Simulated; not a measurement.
MnAl$_{15}$Ru$_{16}$ (cell with a defect)

```yaml
crystal:
  lattice:
    - [6.00835, 0.00000, -6.00835]
    - [6.00835, -6.00835, 0.00000]
    - [0.00000, -6.00835, -6.00835]
  atoms:
    - { symbol: Mn, position: [0.00000, 0.00000, 0.00000] }
    - { symbol: Al, position: [0.00000, 0.00000, 0.50000] }
    - { symbol: Al, position: [0.25000, 0.25000, 0.25000] }
    - { symbol: Al, position: [0.00000, 0.50000, 0.00000] }
    - { symbol: Al, position: [0.50000, 0.00000, 0.00000] }
    - { symbol: Al, position: [0.24991, 0.24991, 0.75009] }
    - { symbol: Al, position: [0.00000, 0.50000, 0.50000] }
    - { symbol: Al, position: [0.50000, 0.00000, 0.50000] }
    - { symbol: Al, position: [0.24991, 0.75009, 0.24991] }
    - { symbol: Al, position: [0.75009, 0.24991, 0.24991] }
    - { symbol: Al, position: [0.50000, 0.50000, 0.00000] }
    - { symbol: Al, position: [0.24991, 0.75009, 0.75009] }
    - { symbol: Al, position: [0.75009, 0.24991, 0.75009] }
    - { symbol: Al, position: [0.50000, 0.50000, 0.50000] }
    - { symbol: Al, position: [0.75009, 0.75009, 0.24991] }
    - { symbol: Al, position: [0.75000, 0.75000, 0.75000] }
    - { symbol: Ru, position: [0.12397, 0.12397, 0.12397] }
    - { symbol: Ru, position: [0.12397, 0.12397, 0.62809] }
    - { symbol: Ru, position: [0.37451, 0.37451, 0.37451] }
    - { symbol: Ru, position: [0.12397, 0.62809, 0.12397] }
    - { symbol: Ru, position: [0.62809, 0.12397, 0.12397] }
    - { symbol: Ru, position: [0.37451, 0.37451, 0.87647] }
    - { symbol: Ru, position: [0.12353, 0.62549, 0.62549] }
    - { symbol: Ru, position: [0.62549, 0.12353, 0.62549] }
    - { symbol: Ru, position: [0.37451, 0.87647, 0.37451] }
    - { symbol: Ru, position: [0.87647, 0.37451, 0.37451] }
    - { symbol: Ru, position: [0.62549, 0.62549, 0.12353] }
    - { symbol: Ru, position: [0.37191, 0.87603, 0.87603] }
    - { symbol: Ru, position: [0.87603, 0.37191, 0.87603] }
    - { symbol: Ru, position: [0.62549, 0.62549, 0.62549] }
    - { symbol: Ru, position: [0.87603, 0.87603, 0.37191] }
    - { symbol: Ru, position: [0.87603, 0.87603, 0.87603] }
```

Spin-polarised.

These are results of DFT PBE, scalar-relativistic, plane waves, PAW, not measurements.

Core electrons are frozen (PAW), and the valence fields are smoothed inside the atomic spheres.

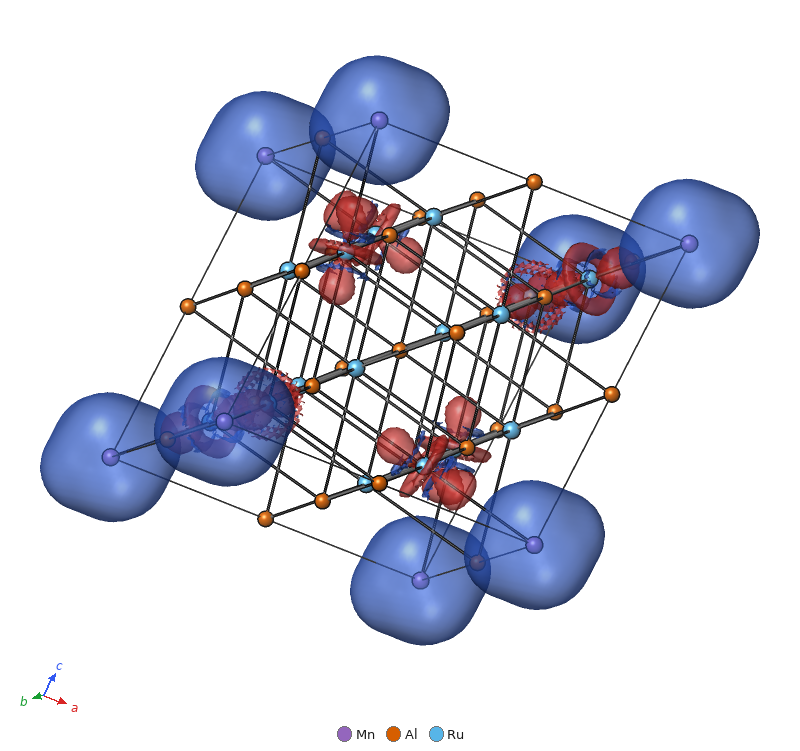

Figure 1. Isosurfaces of the magnetisation density (up minus down) at +0.02 (blue) and −0.02 e/Å³ (red), seen at an oblique angle. Sticks mark near contacts.

Question: Which atoms carry the moments, and with what signs?

Answer: The largest spin moments sit on Mn: +2.5 μB in one cell of 32 atoms: a single local moment. The cell of the calculation (32 atoms) carries 2.3 μB of net spin moment.

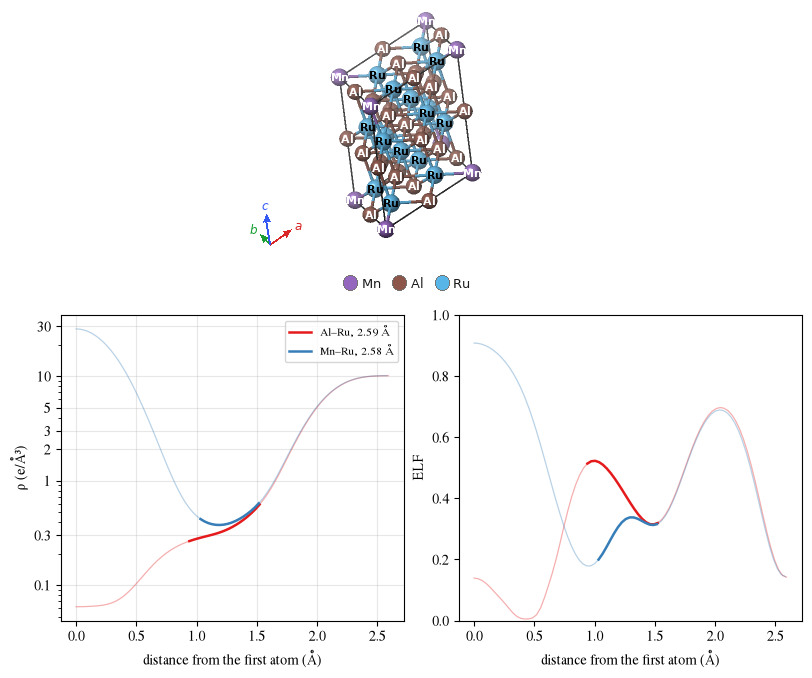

Figure 2. Valence pseudo-density and ELF along straight lines between neighbouring atoms. Thin, pale parts lie inside the atomic spheres. The structure is drawn too.

Question: Compare the contacts.

Answer: Al–Ru (2.59 Å): ρ at the midpoint is about 0.36 e/Å³; the ELF is about 0.40 at the midpoint.
Mn–Ru (2.58 Å): ρ is about 0.4 e/Å³ halfway; the ELF is about 0.35 at the midpoint.

Question: Does the calculation give a band gap?

Answer: It is metallic or semimetallic at this level of theory: no gap opens.

The PBE relaxation behind this (32 atoms in its input) took 87 s of wall time on 4 threads of Intel Xeon 6975P-C (Granite Rapids), with a peak memory of 2.5 GiB. Command: `dft run input.yaml --threads 4 --pin off --max-ram 10240MiB --backend cpu --events-out ev --progress --plain --runs-dir out`. The host was shared, so the time is rough. The program was a development build.
